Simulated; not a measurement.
Cell and atoms:

```
CELL_PARAMETERS angstrom
4.40317 0.00000 0.00000
0.00000 0.00000 -4.40317
0.00000 4.40317 0.00000
ATOMIC_POSITIONS crystal
N 0.79542 0.72729 0.25000
N 0.29542 0.72729 0.75000
Al 0.50000 0.50000 0.00000
N 0.29542 0.22729 0.25000
N 0.79542 0.22729 0.75000
Al 0.00000 0.50000 0.50000
Al 0.00000 0.00000 0.00000
Al 0.50000 0.00000 0.50000
```

**Before looking at a picture, describe the arrangement of atoms.**

The stoichiometry is AlN. There is no symmetry operation other than the lattice translations (P1). It is a distorted form of a face-centred cubic structure, space group F-43m (No. 216) within 0.45 Å: zinc blende (sphalerite type). With Z = 4, the cell contains 4 Al, 4 N. About every N there are four Al in a distorted tetrahedral arrangement at 1.74 to 2.08 Å. Each Al atom is coordinated by four N in a distorted tetrahedral arrangement at 1.74 to 2.08 Å. The bonds build a three-dimensional framework.

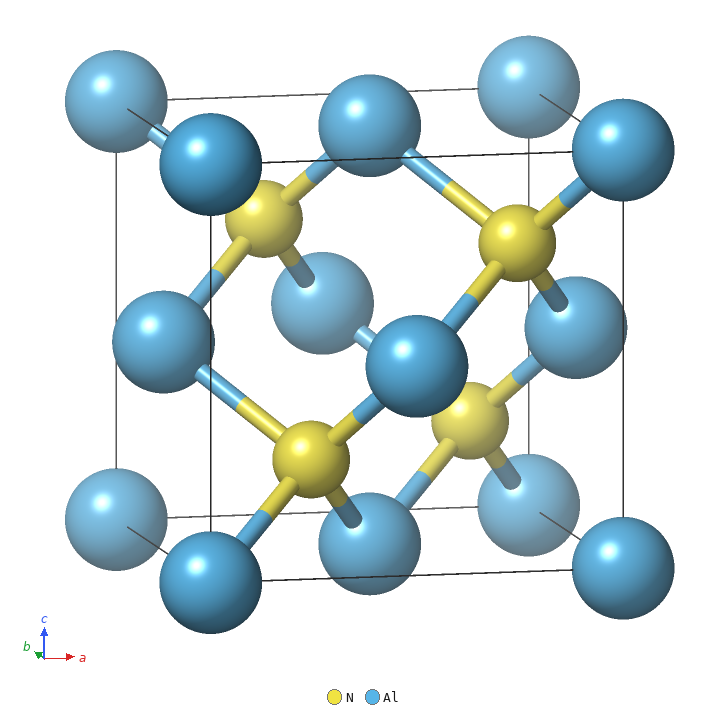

Structure drawing (ball-and-stick), viewed slightly off an axis. The drawn cell (a repeat of the simulation cell) is outlined; an atom on or near a face, edge or corner is repeated at each equivalent position.

Provenance: a structure listed in the Materials Project. The cell was then strained or its atoms displaced on purpose. The program was used for an electronic-structure calculation on it.

At this level of theory the run's own cell isn't at rest (compressed, at 6 GPa and force components up to 2.7 eV/Å), so its distances can differ from those at equilibrium, the more so the softer the solid.

The PBE single point behind this (2 atoms in its input) took 3 s (wall time) on 2 threads of Intel Xeon Platinum 8488C (Sapphire Rapids), with a peak memory of 0.47 GiB. The command was `dft run input.yaml --threads 2 --pin off --max-ram 5120MiB --backend cpu --events-out ev --progress --plain --runs-dir out`. The host was shared, so the time is rough. The program was a development build.
